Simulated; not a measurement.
**InGaN$_{2}$: one change and its effect**

System: InGaN$_{2}$ (P3m1, 4 atoms in the cell).
Method of run 1: DFT r2SCAN, scalar-relativistic, plane waves, PAW, no spin polarisation.

The structure derives from a Materials Project entry. Text and figures count atoms from 1; the logs count them from 0 in places.

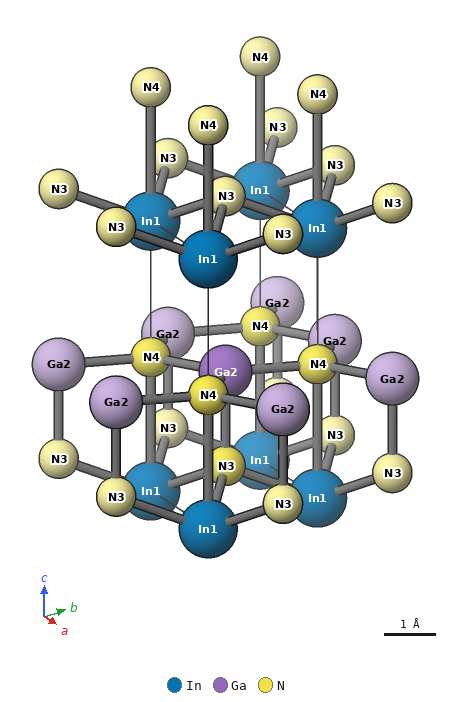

The input geometry (ball-and-stick view of the cell of the calculation, seen slightly off an axis; neighbours outside the cell are drawn fainter; atoms are numbered from 1 in the order of the input). An atom can appear more than once, as a periodic image.

**Input file, run 1**
```yaml
crystal:
  lattice:
    - [3.35937331, 0.0, 0.0]
    - [-1.679686655, 2.9093026272, 0.0]
    - [0.0, 0.0, 5.5048904207]
  atoms:
    - { symbol: In, position: [0.0, 0.0, 0.9976350861] }
    - { symbol: Ga, position: [0.6666666667, 0.3333333333, 0.4954855882] }
    - { symbol: "N", position: [0.6666666667, 0.3333333333, 0.1461883372] }
    - { symbol: "N", position: [0.0, 0.0, 0.4932959933] }
basis:
  ecutwfc: 500
kpoints:
  mp_grid: { grid: [12, 12, 6] }
hamiltonian:
  xc: r2scan
scf:
  occupations: { method: gaussian, width: 0.05 }
output:
  forces: true
  stress: true
  eigenvalues: true
```

Command:
```bash
dft run input.yaml --threads 1 --pin off --max-ram 2560MiB --backend cpu --events-out ev --progress --plain --runs-dir out
```

Hardware: 1 thread of AMD EPYC (Zen 3), 32 GiB of memory available, shared host.

**Output, shortened to warnings, some set-up lines, iterations and results (run 1)**
```
Basis set: ecut = 500 eV, 1365 PW (Γ), exchange–correlation on 100×100×180 points (64 copies of the dense FFT grid, shifted against one another)
Symmetry: 6 space group operations
k-points: 100 of 864 (time reversal used)
Initial density: superposition of atomic densities (neutral atoms: chi_scale 0, normalization atom), corrected by the library's trained network
[...]
SCF iter   1: F=—  HF=-10171.357784 eV  |F-HF|=—  |Δ(HF+E_count)|=         —  Δρ=1.19e-2  dr2=5.82e-2  dr2_τ=1.66e-1  ethr=1.77e-3  ⟨swp⟩=6.0  Hψ=9794  notcnv=0
SCF iter   2: F=—  HF=-10171.410737 eV  |F-HF|=—  |Δ(HF+E_count)|=   5.30e-2  Δρ=5.78e-3  dr2=1.26e-2  dr2_τ=6.06e-4  ethr=1.62e-4  ⟨swp⟩=2.1  Hψ=5210  notcnv=0
SCF iter   3: F=—  HF=-10171.410477 eV  |F-HF|=—  |Δ(HF+E_count)|=   2.60e-4  Δρ=2.80e-3  dr2=2.08e-3  dr2_τ=1.95e-4  ethr=3.51e-5  ⟨swp⟩=2.0  Hψ=4087  notcnv=0
SCF iter   4: F=—  HF=-10171.410280 eV  |F-HF|=—  |Δ(HF+E_count)|=   1.97e-4  Δρ=6.11e-4  dr2=1.74e-4  dr2_τ=2.65e-5  ethr=5.79e-6  ⟨swp⟩=2.0  Hψ=3713  notcnv=0
SCF iter   5: F=—  HF=-10171.410318 eV  |F-HF|=—  |Δ(HF+E_count)|=   3.87e-5  Δρ=1.99e-4  dr2=1.62e-5  dr2_τ=1.54e-6  ethr=4.83e-7  ⟨swp⟩=3.0  Hψ=4105  notcnv=0
SCF iter   6: F=—  HF=-10171.410329 eV  |F-HF|=—  |Δ(HF+E_count)|=   1.03e-5  Δρ=7.55e-5  dr2=3.61e-6  dr2_τ=3.38e-7  ethr=4.50e-8  ⟨swp⟩=2.0  Hψ=3828  notcnv=0
SCF iter   7: F=—  HF=-10171.410329 eV  |F-HF|=—  |Δ(HF+E_count)|=   1.31e-7  Δρ=3.21e-5  dr2=5.05e-7  dr2_τ=7.33e-8  ethr=1.00e-8  ⟨swp⟩=2.0  Hψ=3900  notcnv=0
SCF iter   8: F=-10171.410329 eV  HF=-10171.410329 eV  |F-HF|=1.22e-8  |Δ(HF+E_count)|=   2.51e-8  Δρ=8.94e-6  dr2=3.92e-8  dr2_τ=1.59e-9  ethr=2.78e-10  ⟨swp⟩=5.9  Hψ=10035  …
SCF 1 converged in 8 iterations: F = -10171.410329 eV  dr2 = 3.92e-8
SCF converged after 8 iterations
Free energy (F): -10171.410329 eV
Harris-Foulkes:  -10171.410329 eV  (|F-HF|=1.22e-8)
Internal energy: -10171.410329 eV  (E = F + TS)
E sigma→0 (E₀):  -10171.410329 eV
Entropy (-TS):   -0.000000 eV (-0.000 meV/atom)
Fermi energy:    9.766229 eV
--- Per-component energies (eV) ---
  E_band       = -28.449623
  E_kinetic    = 621.108614
  E_local      = -3334.283184  (includes V_loc(G=0)·N_el)
  E_nonlocal   = 892.485630
  E_hartree    = 1447.048021
  E_xc         = -381.203848
  E_vxc        = -333.262550  (∫ρ·V_xc dr)
  E_paw        = -6453.120018  (= ΣΔE_a)
  E_vpaw       = -788.550312  (= ΣTr[D̂ρ^β])
  E_aug_tail   = 0.000005  (compensation charges beyond the density's cutoff)
  E_vtau       = 19.955882  (kinetic-family band-sum trace: ∫τ·v_τ [+ j·A + Jᵃ·Aᵃ] dr)
  E_ewald      = -2963.698896
  E_core_change = 0.253347  (= ΣΔE_core)
  E_smearing   = -0.000000  (= −TS)
  E_closure    = -0.000000  (closes the sum)
  Σ components = -10171.410329   (vs F -10171.410329, Δ=0.00e0)
--- Forces (eV/Å), atoms counted from 1 ---
  atom   1  In     0.00000000    -0.00000000     0.14453016
  atom   2  Ga    -0.00000000     0.00000000    -1.00348010
  atom   3  N      0.00000000     0.00000000    -2.93032997
  atom   4  N      0.00000000    -0.00000000     3.78931744
  max |Σ_I F_I| component: 3.75e-5 eV/Å
--- Stress (GPa, compression-positive) ---
        7.768807       0.000000       0.000000
        0.000000       7.768807      -0.000000
        0.000000      -0.000000       2.296605
  P = ⅓ Tr σ = 5.9447 GPa (59.447 kbar)
```

Run 2 used a changed input.

**The two runs side by side**

| quantity | run 1 | run 2 |
| --- | --- | --- |
| outcome | converged | converged |
| free energy per atom (eV) | −2542.8526 | −2543.0274 |
| gap on the mesh (eV) | 0.28 | 0.45 |
| pressure (GPa) | 5.94 | 3.05 |
| largest force (eV/Å) | 3.789 | 3.170 |
| SCF iterations | 8 | 8 |
| irreducible k-points | 100 | 100 |
| plane waves at Γ | 1365 | 1365 |
| wall time (shared host) | 20 s | 23 s |

Which change of the input explains these differences?

The change (lines with − go, lines with + come):
```diff
-    - { symbol: "N", position: [0.0, 0.0, 0.4932959933] }
+    - { symbol: "N", position: [0.0, 0.0, 0.529627325] }
```

With the same functional and potentials, run 2 lies 174.8 meV per atom lower. The gap on the mesh goes from 0.28 to 0.45 eV. The pressure goes from 5.94 to 3.05 GPa. The largest force goes from 3.789 to 3.170 eV/Å. The number of SCF iterations is the same.

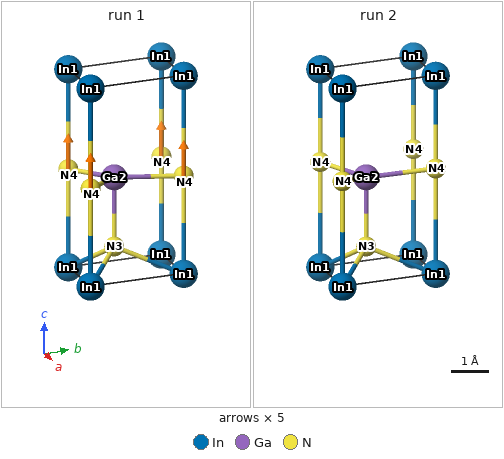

The two input geometries at one scale (ball-and-stick view of the cell of the calculation, seen slightly off an axis). The orange arrows on the first give the shifts of the atoms relative to the cell, magnified 5 times. The largest move is that of N4, 0.20 Å. In and Ga stay in place. The cell stays as it was. Among the contacts that change: In1–N4 2.776 → 2.576 Å, Ga2–N4 1.940 → 1.949 Å.

**Output, shortened to warnings, some set-up lines, iterations and results (run 2)**
```
Basis set: ecut = 500 eV, 1365 PW (Γ), exchange–correlation on 100×100×180 points (64 copies of the dense FFT grid, shifted against one another)
Symmetry: 6 space group operations
k-points: 100 of 864 (time reversal used)
Initial density: superposition of atomic densities (neutral atoms: chi_scale 0, normalization atom), corrected by the library's trained network
[...]
SCF iter   1: F=—  HF=-10172.057555 eV  |F-HF|=—  |Δ(HF+E_count)|=         —  Δρ=1.16e-2  dr2=4.37e-2  dr2_τ=1.66e-1  ethr=1.77e-3  ⟨swp⟩=5.9  Hψ=9782  notcnv=0
SCF iter   2: F=—  HF=-10172.110216 eV  |F-HF|=—  |Δ(HF+E_count)|=   5.27e-2  Δρ=5.65e-3  dr2=1.13e-2  dr2_τ=5.02e-4  ethr=1.21e-4  ⟨swp⟩=2.1  Hψ=5206  notcnv=0
SCF iter   3: F=—  HF=-10172.109594 eV  |F-HF|=—  |Δ(HF+E_count)|=   6.22e-4  Δρ=2.88e-3  dr2=1.99e-3  dr2_τ=1.77e-4  ethr=3.14e-5  ⟨swp⟩=2.4  Hψ=4005  notcnv=0
SCF iter   4: F=—  HF=-10172.109530 eV  |F-HF|=—  |Δ(HF+E_count)|=   6.40e-5  Δρ=4.73e-4  dr2=9.57e-5  dr2_τ=1.82e-5  ethr=5.52e-6  ⟨swp⟩=2.6  Hψ=3968  notcnv=0
SCF iter   5: F=—  HF=-10172.109563 eV  |F-HF|=—  |Δ(HF+E_count)|=   3.31e-5  Δρ=1.51e-4  dr2=8.26e-6  dr2_τ=9.00e-7  ethr=2.66e-7  ⟨swp⟩=2.5  Hψ=3594  notcnv=0
SCF iter   6: F=—  HF=-10172.109569 eV  |F-HF|=—  |Δ(HF+E_count)|=   6.01e-6  Δρ=5.22e-5  dr2=1.71e-6  dr2_τ=1.48e-7  ethr=2.30e-8  ⟨swp⟩=2.0  Hψ=3889  notcnv=0
SCF iter   7: F=—  HF=-10172.109569 eV  |F-HF|=—  |Δ(HF+E_count)|=   2.61e-8  Δρ=2.15e-5  dr2=2.14e-7  dr2_τ=3.30e-8  ethr=4.75e-9  ⟨swp⟩=2.0  Hψ=3927  notcnv=0
SCF iter   8: F=-10172.109569 eV  HF=-10172.109569 eV  |F-HF|=5.56e-9  |Δ(HF+E_count)|=   1.03e-8  Δρ=6.05e-6  dr2=1.86e-8  dr2_τ=1.21e-9  ethr=2.78e-10  ⟨swp⟩=5.0  Hψ=7905  …
SCF 1 converged in 8 iterations: F = -10172.109569 eV  dr2 = 1.86e-8
SCF converged after 8 iterations
Free energy (F): -10172.109569 eV
Harris-Foulkes:  -10172.109569 eV  (|F-HF|=5.56e-9)
Internal energy: -10172.109569 eV  (E = F + TS)
E sigma→0 (E₀):  -10172.109569 eV
Fermi energy:    9.772738 eV
--- Per-component energies (eV) ---
  E_band       = -28.922442
  E_kinetic    = 620.839575
  E_local      = -3308.598783  (includes V_loc(G=0)·N_el)
  E_nonlocal   = 892.316704
  E_hartree    = 1434.558938
  E_xc         = -381.010657
  E_vxc        = -332.940651  (∫ρ·V_xc dr)
  E_paw        = -6453.733599  (= ΣΔE_a)
  E_vpaw       = -789.559989  (= ΣTr[D̂ρ^β])
  E_aug_tail   = -0.000002  (compensation charges beyond the density's cutoff)
  E_vtau       = 19.902498  (kinetic-family band-sum trace: ∫τ·v_τ [+ j·A + Jᵃ·Aᵃ] dr)
  E_ewald      = -2976.735092
  E_core_change = 0.253347  (= ΣΔE_core)
  E_smearing   = -0.000000  (= −TS)
  E_closure    = -0.000000  (closes the sum)
  Σ components = -10172.109569   (vs F -10172.109569, Δ=0.00e0)
--- Forces (eV/Å), atoms counted from 1 ---
  atom   1  In     0.00000000    -0.00000000    -0.26158449
  atom   2  Ga    -0.00000000     0.00000000    -0.95165582
  atom   3  N      0.00000000     0.00000000    -1.95666413
  atom   4  N      0.00000000    -0.00000000     3.16996362
  max |Σ_I F_I| component: 5.92e-5 eV/Å
--- Stress (GPa, compression-positive) ---
        4.919754       0.000000       0.000000
        0.000000       4.919754      -0.000000
        0.000000      -0.000000      -0.691000
  P = ⅓ Tr σ = 3.0495 GPa (30.495 kbar)
```
